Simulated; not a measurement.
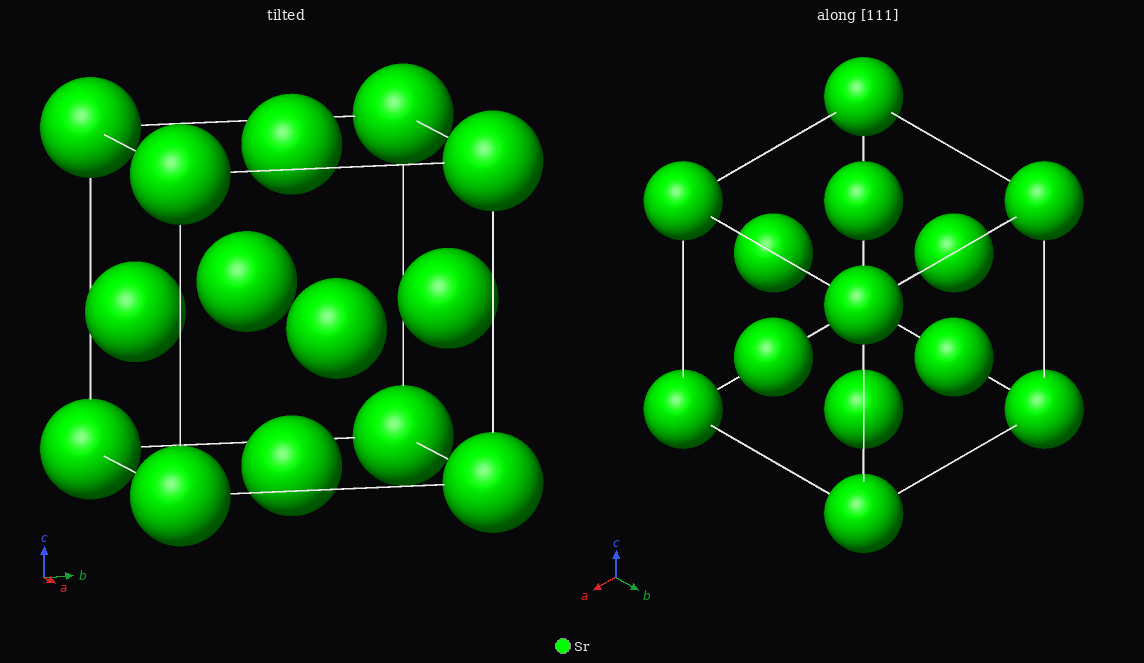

Spheres-only drawing of the structure, looking slightly off an axis and along [111]. The frame is the conventional unit cell; atoms at its boundary are shown with their periodic copies.

- The element is strontium.
- The structure has Fm-3m (No. 225) symmetry and a face-centred cubic lattice.
- The prototype is face-centred cubic (Cu type).
- The cell holds four atoms.
- Sr bonds to twelve Sr in a cuboctahedral arrangement.

Provenance: a structure as deposited in the Crystallography Open Database. The cell was then strained or its atoms displaced on purpose. The program was used for an electronic-structure calculation on it.

The PBEsol single point behind this took 2.2 s of wall time on one thread of Arm Neoverse V2, with a peak memory of 0.3 GiB. The host was shared with other jobs. The program was a development build.
